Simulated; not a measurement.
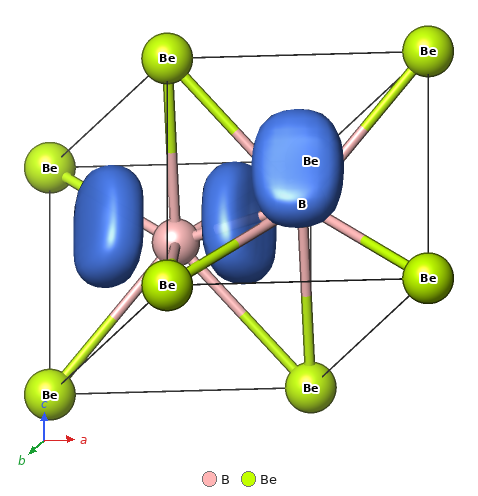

BeB2. Isosurface of the electron localisation function at 0.75 (blue), seen at an oblique angle. Only the valence region is drawn (cores and ρ < 0.01 e/Å³ removed). Sticks mark near contacts.

Space group P6/mmm; a cell that goes back to a database of computed crystals (as listed there, or changed since), not necessarily the ambient phase; computed pressure about −2 GPa in this cell.

Computed with Kohn-Sham DFT of a periodic cell, HSE06 form with a typed share of exact exchange, built-in PAW.

In a PAW calculation such maps are meaningful between the atoms, not at the nuclei.

Question: Identify the bonds, lone pairs and shells in this picture.

Answer: The surface consists of three regions between bonded B–B atoms, counted in one cell of 3 atoms. Any copies at cell faces, edges or corners count once.

Values along some short contacts:
B–B (1.69 Å): the ELF peaks at about 0.90 between the atoms. Be–B (2.22 Å): the ELF peaks at about 0.60 in the valence shell of B, 0.9 Å from its nucleus, and is about 0.55 at the midpoint.

Question: Metal or insulator at this level of theory?

Answer: It is gapless in this calculation (a metal or semimetal).

Cost: the run behind this (3 atoms in its input) took 6.8 s (wall time) on 2 threads of Intel Xeon at 2.7 GHz, with a peak memory of 0.51 GiB. The command was `dft run input.yaml --threads 2 --pin off --max-ram 5632MiB --backend cpu --events-out ev --progress --plain --runs-dir out`. The host was shared, so the time is rough. The program was a development build.
